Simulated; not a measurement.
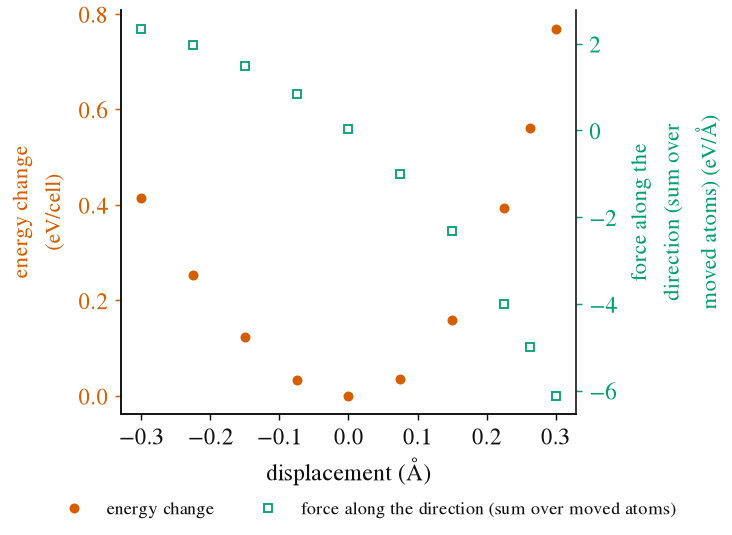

The figure shows the energy change and force along the direction (sum over moved atoms) against displacement for WSe₂, space group P-6m2 (No. 187).

Cell as given: a = 3.318 Å, b = 3.318 Å, c = 16.658 Å, α = 90.00°, β = 90.00°, γ = 120.00°; 3 atoms.

Calculation: one atom of a crystal moved along a line, all else fixed, by plane-wave density functional theory with PAW datasets, free energies less that of the undisturbed cell; scalar-relativistic. Level: r2SCAN, no spin polarisation.

wave cutoff 500 eV; k mesh 12×12×2; occupations Gaussian; smearing width 0.05 eV; k shift (0, 0, 0) (mesh steps); start as given; moved atom 2; direction (0, −0.7553, −0.6554) (Cartesian unit vector).

Tabulate the plotted points.

```
displacement (Å)  energy change (eV/cell)  force along the direction (sum over moved atoms) (eV/Å)
         -0.3000                   0.4154                                                     2.34
         -0.2250                   0.2528                                                     1.97
         -0.1500                   0.1224                                                     1.48
         -0.0750                   0.0341                                                     0.85
          0.0000                   0.0000                                                     0.03
          0.0750                   0.0351                                                    -1.01
          0.1500                   0.1582                                                    -2.33
          0.2250                   0.3929                                                    -4.00
          0.2625                   0.5612                                                    -5.00
          0.3000                   0.7692                                                    -6.12
```

Limits of the calculation: reference crystal is not relaxed.

Timing: 10 of the runs behind this (r2SCAN single point; inputs of 3 atoms) needed 8.8 to 59 s of wall time each (median 9.7 s), on 1 to 2 threads of AMD EPYC 9R45 (Zen 5) or Intel Xeon at 2.5 GHz (Skylake/Cascade Lake). Launch command of the longest: `dft run input.yaml --threads 1 --pin off --max-ram 2560MiB --backend cpu --events-out ev --progress --plain --runs-dir out`. The hosts were shared, and the program was a development build.
